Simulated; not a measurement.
# HgO: how the settings move a single-point run

Question: which choices in the input matter for HgO?

Method: reference: DFT, PBEsol, plane waves, PAW.

1 further run of the same task is left out (for a known fault of the program).

### 1 The system as given

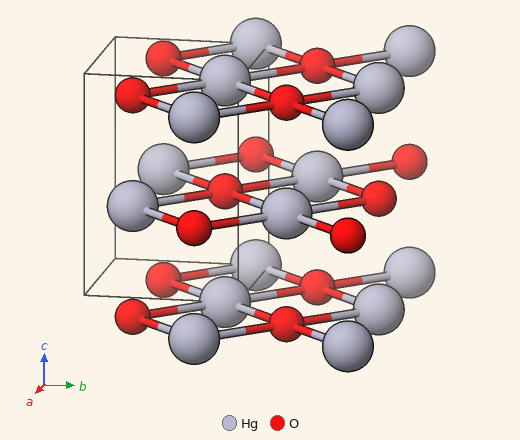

The starting structure, seen slightly off an axis (mercury light grey, oxygen red). 2×2×1 cells are drawn. Atoms on the faces are drawn again on the opposite ones. The cell drawn here is the conventional one.

Structure file:

```
CELL_PARAMETERS angstrom
-1.69304 2.46404 1.69309
1.69304 -2.46404 1.69309
1.69304 2.46404 -1.69309
ATOMIC_POSITIONS crystal
Hg 0.08500 0.08500 0.00000
O 0.58500 0.08500 0.50000
```

### 2 Reference

Input file input.yaml:

```yaml
crystal:
  lattice:
    - [-1.6930350784, 2.4640447998, 1.6930940089]
    - [1.6930350784, -2.4640447998, 1.6930940089]
    - [1.6930350784, 2.4640447998, -1.6930940089]
  atoms:
    - { symbol: Hg, position: [0.085, 0.085, 0.0] }
    - { symbol: O, position: [0.585, 0.085, 0.5] }
kpoints:
  mp_grid: { grid: [8, 8, 8] }
hamiltonian:
  xc: pbesol
scf:
  occupations: { method: fermi_dirac, width: 0.02 }
  n_extra_bands: 4
output:
  forces: true
  stress: true
  eigenvalues: true
  write_density: true
  write_potential: true
  elf: true
  volumetric_format: npy
```

On the command line:

```console
> dft run input.yaml --threads 4 --pin off --max-ram 3686MiB --backend cpu --events-out ev --progress --plain --runs-dir out
```

The main lines of its log:

```text
[...]
Basis set: ecut = 420 eV, 537 PW (Γ), exchange–correlation on 48×48×48 points (8 copies of the dense FFT grid, shifted against one another)
[...]
k-points: 95 of 512
[...]
SCF iter   1: F=—  HF=-14226.749821 eV  |F-HF|=—  |Δ(HF+E_count)|=         —  Δρ=1.43e-2  dr2=4.83e-2  ethr=1.77e-3  ⟨swp⟩=5.2  Hψ=7441  notcnv=0
preconditioner: auto → Kerker (q_TF=auto, 2.691 Å⁻¹)  [metal: Δε(μ)=0.015 eV  Ē_g=13.704 eV  σ=0.020 eV  W_gap=0.18  n_scr=14 (ndim 8)  ℏωp=29.6 eV  f_vac=0.000  D(μ)=0.61/eV (n_scr^D=0)]
SCF iter   2: F=—  HF=-14226.738579 eV  |F-HF|=—  |Δ(HF+E_count)|=   1.12e-2  Δρ=2.64e-3  dr2=1.95e-3  ethr=1.86e-4  ⟨swp⟩=2.0  Hψ=2828  notcnv=0
[...]
SCF iter   5: F=—  HF=-14226.738277 eV  |F-HF|=—  |Δ(HF+E_count)|=   1.34e-5  Δρ=8.35e-5  dr2=1.44e-6  ethr=1.31e-7  ⟨swp⟩=2.5  Hψ=2448  notcnv=0
SCF iter   6: F=-14226.738278 eV  HF=-14226.738278 eV  |F-HF|=2.56e-8  |Δ(HF+E_count)|=   1.26e-6  Δρ=2.11e-5  dr2=7.93e-8  ethr=3.85e-10  ⟨swp⟩=5.8  Hψ=9535  notcnv=0
[...]
SCF converged after 6 iterations
Free energy (F): -14226.738278 eV
[...]
E sigma→0 (E₀):  -14226.737906 eV
[...]
Fermi energy:    13.444511 eV
[...]
  P = ⅓ Tr σ = -0.0957 GPa (-0.957 kbar)
[...]
```

It took 1.9 s on 4 threads of Arm Neoverse N1, shared host; peak memory 0.39 GiB.

### 3 Changing settings: accuracy high

input.yaml, as its differences from that of step 2:

```diff
@@ -19,5 +19,2 @@
   eigenvalues: true
-  write_density: true
-  write_potential: true
-  elf: true
-  volumetric_format: npy
+accuracy: high
```

On the command line:

```console
> dft run input.yaml --threads 4 --pin off --max-ram 3686MiB --backend cpu --events-out ev --progress --plain --runs-dir out
```

Log, cut to the lines that bear on the results:

```text
Warning: 8 symmetry operations that the atoms keep within the bar at which the run's group was sought (crystal.symmetry.tolerance 1.0e-5, or twice it) were not taken beside the 8 unitary ones that the detection took (of a slab, those that keep its plane). If the more symmetric cell is [...]
Warning: RAYON_NUM_THREADS=4 ignored (pool sized by the plan → 4); use --threads N
scf.n_extra_bands = 4 over 13 filled bands (N_el = 26.0): the run solves 17 bands
[...]
Pseudopotentials: kind: paw
Pseudopotential: Hg, paw, valence charge 20, recommended cutoff 420 eV (normal), Hg.paw
Pseudopotential: O, paw, valence charge 6, recommended cutoff 420 eV (normal), O.paw
Functional definition: PBEsol
[...]
Crystal: 2 atoms, lattice volume = 28.252 Å³
Basis set: ecut = 420 eV, 537 PW (Γ), exchange–correlation on 54×54×54 points (8 copies of the dense FFT grid, shifted against one another)
Bands: 17, of which v1, the nominal top of the filled ones, is band 13 counted from 1 (12 counted from 0)
Symmetry: 8 space group operations
Space group: Immm (ITA 71), of the structure as read, at distance tolerance 3.0e-5 Å
k-points: 95 of 512
[...]
SCF iter   1: F=—  HF=-14226.749774 eV  |F-HF|=—  |Δ(HF+E_count)|=         —  Δρ=1.43e-2  dr2=4.82e-2  ethr=1.77e-3  ⟨swp⟩=5.1  Hψ=7459  notcnv=0
[...]
SCF iter   9: F=-14226.738278 eV  HF=-14226.738278 eV  |F-HF|=7.28e-12  |Δ(HF+E_count)|=  6.18e-11  Δρ=9.99e-8  dr2=2.60e-12  ethr=1.00e-12  ⟨swp⟩=5.0  Hψ=6481  notcnv=0
[...]
SCF converged after 9 iterations
Free energy (F): -14226.738278 eV
[...]
E sigma→0 (E₀):  -14226.737906 eV
Entropy (-TS):   -0.000744 eV (-0.372 meV/atom)
Fermi energy:    13.444466 eV
[...]
--- Forces (eV/Å), atoms counted from 1 ---
  atom   1  Hg    -0.00000000     0.00000000     0.00000000
  atom   2  O      0.00000000    -0.00000000     0.00000000
[...]
--- Stress (GPa, compression-positive) ---
       -0.301344      -0.000000      -0.000000
       -0.000000       0.319696       0.000000
       -0.000000       0.000000      -0.302751
  P = ⅓ Tr σ = -0.0948 GPa (-0.948 kbar)
--- Band table (eV; the first three rows and the last of 95) ---
  k-point 0: bands = ["-99.9532", "-48.4011", "-48.4011", "-48.3844", "-4.3995", "7.6296", "7.7510", "7.7511", "8.0911", "8.1390", "10.8038", "11.2853", "11.2855", "11.4531", "26.5331", "29.6862", "30.4641"]
[...]
```

Wall time 1.8 s (4 threads of Arm Neoverse N1, shared host); peak memory 0.39 GiB.

Changing the accuracy level hardly moves the energy: 0.0 meV/atom.

### 4 Variant: mp_grid.grid [8, 8, 1]

input.yaml, as its differences from that of step 2:

```diff
@@ -9,3 +9,3 @@
 kpoints:
-  mp_grid: { grid: [8, 8, 8] }
+  mp_grid: { grid: [8, 8, 1] }
 hamiltonian:
@@ -19,5 +19 @@
   eigenvalues: true
-  write_density: true
-  write_potential: true
-  elf: true
-  volumetric_format: npy
```

On the command line:

```console
> dft run input.yaml --threads 4 --pin off --max-ram 3686MiB --backend cpu --events-out ev --progress --plain --runs-dir out
```

Log, cut to the lines that bear on the results:

```text
Warning: 8 symmetry operations that the atoms keep within the bar at which the run's group was sought (crystal.symmetry.tolerance 1.0e-5, or twice it) were not taken beside the 8 unitary ones that the detection took (of a slab, those that keep its plane). If the more symmetric cell is [...]
Warning: crystal.symmetry: narrowed to the stabiliser of the k-point mesh — unitary ops 8 → 2; excluded 6 operations that carry a point of the 8×8×1 mesh (shift [0, 0, 0]) off the mesh (the run samples exactly the mesh kpoints.mp_grid names, as under crystal.symmetry.detect: false, and [...]
Warning: RAYON_NUM_THREADS=4 ignored (pool sized by the plan → 4); use --threads N
scf.n_extra_bands = 4 over 13 filled bands (N_el = 26.0): the run solves 17 bands
[...]
[... 4 set-up lines as earlier in the session ...]
[...]
Crystal: 2 atoms, lattice volume = 28.252 Å³
Basis set: ecut = 420 eV, 537 PW (Γ), exchange–correlation on 48×48×48 points (8 copies of the dense FFT grid, shifted against one another)
Bands: 17, of which v1, the nominal top of the filled ones, is band 13 counted from 1 (12 counted from 0)
Symmetry: 2 space group operations
k-points: 34 of 64
[...]
SCF iter   1: F=—  HF=-14226.612949 eV  |F-HF|=—  |Δ(HF+E_count)|=         —  Δρ=4.61e-2  dr2=1.57e-1  ethr=1.77e-3  ⟨swp⟩=5.1  Hψ=2636  notcnv=0
[...]
SCF iter   8: F=-14226.564482 eV  HF=-14226.564482 eV  |F-HF|=5.11e-9  |Δ(HF+E_count)|=   4.09e-7  Δρ=1.92e-5  dr2=6.57e-8  ethr=3.85e-10  ⟨swp⟩=2.7  Hψ=2092  notcnv=0
[...]
SCF converged after 8 iterations
Free energy (F): -14226.564482 eV
[...]
E sigma→0 (E₀):  -14226.563092 eV
Entropy (-TS):   -0.002780 eV (-1.390 meV/atom)
Fermi energy:    13.545245 eV
[...]
--- Forces (eV/Å), atoms counted from 1 ---
  atom   1  Hg     0.00000000     0.00000000     0.00000000
  atom   2  O      0.00000000     0.00000000     0.00000000
[...]
--- Stress (GPa, compression-positive) ---
       -2.160963     -10.100713      -0.395528
      -10.100707      -1.146124      10.100806
       -0.395528      10.100812      -2.161566
  P = ⅓ Tr σ = -1.8229 GPa (-18.229 kbar)
--- Band table (eV; the first three rows and the last of 34) ---
  k-point 0: bands = ["-100.2242", "-48.6693", "-48.6568", "-48.5952", "-4.2139", "7.4874", "7.5578", "7.6057", "7.9144", "7.9788", "10.8263", "11.4005", "11.4584", "11.7791", "26.5419", "29.6353", "30.4202"]
[...]
```

Run time: 0.98 s. Hardware: 4 threads of Arm Neoverse N1, shared host; peak memory 0.35 GiB.

Changing the k-point mesh moves the energy by +86.9 meV/atom, and the pressure goes from -0.1 to -1.8 GPa. Sampling errors of the energy have no fixed sign.

### 5 Variant: preconditioner none

input.yaml, as its differences from that of step 2:

```diff
@@ -15,2 +15,3 @@
   n_extra_bands: 4
+  mixing: { preconditioner: none }
 output:
@@ -19,5 +20 @@
   eigenvalues: true
-  write_density: true
-  write_potential: true
-  elf: true
-  volumetric_format: npy
```

On the command line:

```console
> dft run input.yaml --threads 4 --pin off --max-ram 3686MiB --backend cpu --events-out ev --progress --plain --runs-dir out
```

Log, cut to the lines that bear on the results:

```text
Warning: 8 symmetry operations that the atoms keep within the bar at which the run's group was sought (crystal.symmetry.tolerance 1.0e-5, or twice it) were not taken beside the 8 unitary ones that the detection took (of a slab, those that keep its plane). If the more symmetric cell is [...]
Warning: RAYON_NUM_THREADS=4 ignored (pool sized by the plan → 4); use --threads N
scf.n_extra_bands = 4 over 13 filled bands (N_el = 26.0): the run solves 17 bands
[...]
[... 4 set-up lines as earlier in the session ...]
[...]
Crystal: 2 atoms, lattice volume = 28.252 Å³
Basis set: ecut = 420 eV, 537 PW (Γ), exchange–correlation on 48×48×48 points (8 copies of the dense FFT grid, shifted against one another)
Bands: 17, of which v1, the nominal top of the filled ones, is band 13 counted from 1 (12 counted from 0)
[... 2 set-up lines as earlier in the session ...]
k-points: 95 of 512
[...]
SCF iter   1: F=—  HF=-14226.749821 eV  |F-HF|=—  |Δ(HF+E_count)|=         —  Δρ=1.43e-2  dr2=4.83e-2  ethr=1.77e-3  ⟨swp⟩=5.2  Hψ=7441  notcnv=0
[...]
SCF iter   6: F=-14226.738278 eV  HF=-14226.738278 eV  |F-HF|=5.52e-9  |Δ(HF+E_count)|=   2.16e-7  Δρ=7.53e-6  dr2=9.52e-9  ethr=3.85e-10  ⟨swp⟩=5.0  Hψ=6606  notcnv=0
[...]
SCF converged after 6 iterations
Free energy (F): -14226.738278 eV
[...]
E sigma→0 (E₀):  -14226.737906 eV
Entropy (-TS):   -0.000744 eV (-0.372 meV/atom)
Fermi energy:    13.444431 eV
[...]
--- Forces (eV/Å), atoms counted from 1 ---
  atom   1  Hg    -0.00000000     0.00000000     0.00000000
  atom   2  O      0.00000000    -0.00000000    -0.00000000
[...]
--- Stress (GPa, compression-positive) ---
       -0.301872      -0.000000      -0.000000
       -0.000000       0.319322       0.000000
       -0.000000       0.000000      -0.303280
  P = ⅓ Tr σ = -0.0953 GPa (-0.953 kbar)
--- Band table (eV; the first three rows and the last of 95) ---
  k-point 0: bands = ["-99.9531", "-48.4010", "-48.4010", "-48.3843", "-4.3996", "7.6296", "7.7511", "7.7512", "8.0911", "8.1391", "10.8038", "11.2853", "11.2855", "11.4530", "26.5332", "29.6862", "30.4641"]
[...]
```

Run time: 1.4 s. Hardware: 4 threads of Arm Neoverse N1, shared host; peak memory 0.38 GiB.

Energy and cycle count are those of the reference, so the change (mixing) left the result and the number of cycles as they were.

### 6 Changed: occupations.method gaussian, occupations.width 0.05

input.yaml, as its differences from that of step 2:

```diff
@@ -13,3 +13,3 @@
 scf:
-  occupations: { method: fermi_dirac, width: 0.02 }
+  occupations: { method: gaussian, width: 0.05 }
   n_extra_bands: 4
@@ -19,5 +19 @@
   eigenvalues: true
-  write_density: true
-  write_potential: true
-  elf: true
-  volumetric_format: npy
```

On the command line:

```console
> dft run input.yaml --threads 4 --pin off --max-ram 3686MiB --backend cpu --events-out ev --progress --plain --runs-dir out
```

Log, cut to the lines that bear on the results:

```text
Warning: 8 symmetry operations that the atoms keep within the bar at which the run's group was sought (crystal.symmetry.tolerance 1.0e-5, or twice it) were not taken beside the 8 unitary ones that the detection took (of a slab, those that keep its plane). If the more symmetric cell is [...]
Warning: RAYON_NUM_THREADS=4 ignored (pool sized by the plan → 4); use --threads N
scf.n_extra_bands = 4 over 13 filled bands (N_el = 26.0): the run solves 17 bands
[...]
[... 4 set-up lines as earlier in the session ...]
[...]
Crystal: 2 atoms, lattice volume = 28.252 Å³
Basis set: ecut = 420 eV, 537 PW (Γ), exchange–correlation on 48×48×48 points (8 copies of the dense FFT grid, shifted against one another)
Bands: 17, of which v1, the nominal top of the filled ones, is band 13 counted from 1 (12 counted from 0)
[... 2 set-up lines as earlier in the session ...]
k-points: 95 of 512
[...]
SCF iter   1: F=—  HF=-14226.749814 eV  |F-HF|=—  |Δ(HF+E_count)|=         —  Δρ=1.43e-2  dr2=4.83e-2  ethr=1.77e-3  ⟨swp⟩=5.1  Hψ=7226  notcnv=0
[...]
SCF iter   6: F=-14226.738268 eV  HF=-14226.738268 eV  |F-HF|=2.54e-8  |Δ(HF+E_count)|=   1.27e-6  Δρ=2.12e-5  dr2=7.96e-8  ethr=3.85e-10  ⟨swp⟩=2.9  Hψ=6596  notcnv=0
[...]
SCF converged after 6 iterations
Free energy (F): -14226.738268 eV
[...]
E sigma→0 (E₀):  -14226.737906 eV
Entropy (-TS):   -0.000724 eV (-0.362 meV/atom)
Fermi energy:    13.443355 eV
[...]
--- Forces (eV/Å), atoms counted from 1 ---
  atom   1  Hg    -0.00000000    -0.00000000     0.00000000
  atom   2  O      0.00000000     0.00000000    -0.00000000
[...]
--- Stress (GPa, compression-positive) ---
       -0.306035      -0.000000      -0.000000
       -0.000000       0.324456       0.000000
       -0.000000       0.000000      -0.307445
  P = ⅓ Tr σ = -0.0963 GPa (-0.963 kbar)
--- Band table (eV; the first three rows and the last of 95) ---
  k-point 0: bands = ["-99.9529", "-48.4008", "-48.4008", "-48.3841", "-4.3996", "7.6296", "7.7512", "7.7513", "8.0913", "8.1391", "10.8038", "11.2853", "11.2855", "11.4531", "26.5335", "29.6862", "30.4641"]
[...]
```

Run time: 1.4 s. Hardware: 4 threads of Arm Neoverse N1, shared host; peak memory 0.38 GiB.

Changing the smearing hardly moves the energy: 0.0 meV/atom.

### 7 Variant: ecutrho_ratio 8

input.yaml, as its differences from that of step 2:

```diff
@@ -15,2 +15,3 @@
   n_extra_bands: 4
+  max_iter: 59
 output:
@@ -19,5 +20,3 @@
   eigenvalues: true
-  write_density: true
-  write_potential: true
-  elf: true
-  volumetric_format: npy
+basis:
+  ecutrho_ratio: 8
```

On the command line:

```console
> dft run input.yaml --threads 4 --pin off --max-ram 3686MiB --backend cpu --events-out ev --progress --plain --runs-dir out
```

Log, cut to the lines that bear on the results:

```text
Warning: 8 symmetry operations that the atoms keep within the bar at which the run's group was sought (crystal.symmetry.tolerance 1.0e-5, or twice it) were not taken beside the 8 unitary ones that the detection took (of a slab, those that keep its plane). If the more symmetric cell is [...]
Warning: RAYON_NUM_THREADS=4 ignored (pool sized by the plan → 4); use --threads N
scf.n_extra_bands = 4 over 13 filled bands (N_el = 26.0): the run solves 17 bands
[...]
[... 4 set-up lines as earlier in the session ...]
[...]
Crystal: 2 atoms, lattice volume = 28.252 Å³
Basis set: ecut = 420 eV, 537 PW (Γ), exchange–correlation on 72×72×72 points (8 copies of the dense FFT grid, shifted against one another)
Bands: 17, of which v1, the nominal top of the filled ones, is band 13 counted from 1 (12 counted from 0)
[... 2 set-up lines as earlier in the session ...]
k-points: 95 of 512
[...]
SCF iter   1: F=—  HF=-14226.749748 eV  |F-HF|=—  |Δ(HF+E_count)|=         —  Δρ=1.43e-2  dr2=4.82e-2  ethr=1.77e-3  ⟨swp⟩=5.1  Hψ=7459  notcnv=0
[...]
SCF iter   6: F=-14226.738257 eV  HF=-14226.738257 eV  |F-HF|=2.73e-8  |Δ(HF+E_count)|=   1.28e-6  Δρ=2.12e-5  dr2=7.93e-8  ethr=3.85e-10  ⟨swp⟩=2.9  Hψ=6574  notcnv=0
[...]
SCF converged after 6 iterations
Free energy (F): -14226.738257 eV
[...]
E sigma→0 (E₀):  -14226.737885 eV
Entropy (-TS):   -0.000744 eV (-0.372 meV/atom)
Fermi energy:    13.444514 eV
[...]
--- Forces (eV/Å), atoms counted from 1 ---
  atom   1  Hg    -0.00000000     0.00000000     0.00000000
  atom   2  O      0.00000000     0.00000000     0.00000000
[...]
--- Stress (GPa, compression-positive) ---
       -0.302260      -0.000000      -0.000000
       -0.000000       0.318956       0.000000
       -0.000000       0.000000      -0.303667
  P = ⅓ Tr σ = -0.0957 GPa (-0.957 kbar)
--- Band table (eV; the first three rows and the last of 95) ---
  k-point 0: bands = ["-99.9528", "-48.4007", "-48.4007", "-48.3841", "-4.3996", "7.6297", "7.7512", "7.7513", "8.0913", "8.1392", "10.8039", "11.2853", "11.2855", "11.4531", "26.5335", "29.6862", "30.4641"]
[...]
```

It took 1.5 s on 4 threads of Arm Neoverse N1, shared host; peak memory 0.41 GiB.

Changing the numerical grids leaves the energy as it was (0.0 meV/atom).

### 8 Changing settings: preconditioner resta

input.yaml, as its differences from that of step 2:

```diff
@@ -15,2 +15,3 @@
   n_extra_bands: 4
+  mixing: { preconditioner: resta }
 output:
@@ -19,5 +20 @@
   eigenvalues: true
-  write_density: true
-  write_potential: true
-  elf: true
-  volumetric_format: npy
```

On the command line:

```console
> dft run input.yaml --threads 4 --pin off --max-ram 3686MiB --backend cpu --events-out ev --progress --plain --runs-dir out
```

Log, cut to the lines that bear on the results:

```text
Warning: 8 symmetry operations that the atoms keep within the bar at which the run's group was sought (crystal.symmetry.tolerance 1.0e-5, or twice it) were not taken beside the 8 unitary ones that the detection took (of a slab, those that keep its plane). If the more symmetric cell is [...]
Warning: RAYON_NUM_THREADS=4 ignored (pool sized by the plan → 4); use --threads N
scf.n_extra_bands = 4 over 13 filled bands (N_el = 26.0): the run solves 17 bands
[...]
[... 4 set-up lines as earlier in the session ...]
[...]
Crystal: 2 atoms, lattice volume = 28.252 Å³
Basis set: ecut = 420 eV, 537 PW (Γ), exchange–correlation on 48×48×48 points (8 copies of the dense FFT grid, shifted against one another)
Bands: 17, of which v1, the nominal top of the filled ones, is band 13 counted from 1 (12 counted from 0)
[... 2 set-up lines as earlier in the session ...]
k-points: 95 of 512
[...]
SCF iter   1: F=—  HF=-14226.749821 eV  |F-HF|=—  |Δ(HF+E_count)|=         —  Δρ=1.43e-2  dr2=4.83e-2  ethr=1.77e-3  ⟨swp⟩=5.2  Hψ=7441  notcnv=0
[...]
SCF iter   6: F=-14226.738278 eV  HF=-14226.738278 eV  |F-HF|=5.52e-9  |Δ(HF+E_count)|=   2.16e-7  Δρ=7.53e-6  dr2=9.52e-9  ethr=3.85e-10  ⟨swp⟩=5.0  Hψ=6606  notcnv=0
[...]
SCF converged after 6 iterations
Free energy (F): -14226.738278 eV
[...]
E sigma→0 (E₀):  -14226.737906 eV
Entropy (-TS):   -0.000744 eV (-0.372 meV/atom)
Fermi energy:    13.444431 eV
[...]
--- Forces (eV/Å), atoms counted from 1 ---
  atom   1  Hg    -0.00000000     0.00000000     0.00000000
  atom   2  O      0.00000000    -0.00000000    -0.00000000
[...]
--- Stress (GPa, compression-positive) ---
       -0.301872      -0.000000      -0.000000
       -0.000000       0.319322       0.000000
       -0.000000       0.000000      -0.303280
  P = ⅓ Tr σ = -0.0953 GPa (-0.953 kbar)
--- Band table (eV; the first three rows and the last of 95) ---
  k-point 0: bands = ["-99.9531", "-48.4010", "-48.4010", "-48.3843", "-4.3996", "7.6296", "7.7511", "7.7512", "8.0911", "8.1391", "10.8038", "11.2853", "11.2855", "11.4530", "26.5332", "29.6862", "30.4641"]
[...]
```

Run time: 1.4 s. Hardware: 4 threads of Arm Neoverse N1, shared host; peak memory 0.38 GiB.

Energy and cycle count are those of the reference, so the change (mixing) left the result and the number of cycles as they were.

### 9 All runs together

| run | ending | energy change | pressure (GPa) | gap (eV) | force (eV/Å) | cycles | time |
| --- | --- | --- | --- | --- | --- | --- | --- |
| reference | converged | 0 | -0.1 | 0.00 | 0.00 | 6 | 1.9 s |
| 1: accuracy high | converged | 0.0 meV/atom | -0.1 | 0.00 | 0.00 | 9 | 1.8 s |
| 2: mp_grid.grid [8, 8, 1] | converged | +86.9 meV/atom | -1.8 | 0.00 | 0.00 | 8 | 0.98 s |
| 3: preconditioner none | converged | 0.0 meV/atom | -0.1 | 0.00 | 0.00 | 6 | 1.4 s |
| 4: occupations.method gaussian, occupations.width 0.05 | converged | 0.0 meV/atom (σ→0) | -0.1 | 0.00 | 0.00 | 6 | 1.4 s |
| 5: ecutrho_ratio 8 | converged | 0.0 meV/atom | -0.1 | 0.00 | 0.00 | 6 | 1.5 s |
| 6: preconditioner resta | converged | 0.0 meV/atom | -0.1 | 0.00 | 0.00 | 6 | 1.4 s |

Times don't compare one to one where runs were asked for different outputs or read a saved state (see the inputs); cycles may leave out searches for a lower state.

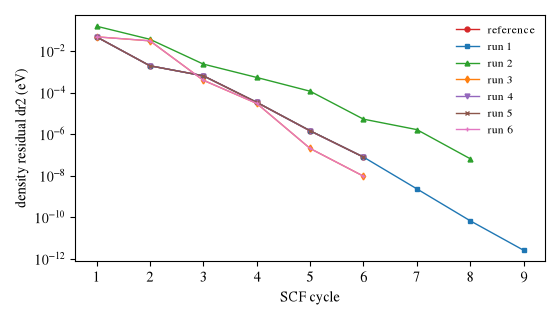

Residual by cycle in the longest SCF loop of each run; runs are numbered as in the table.

Semilocal functionals close small gaps, so the missing gap need not be the real solid's.
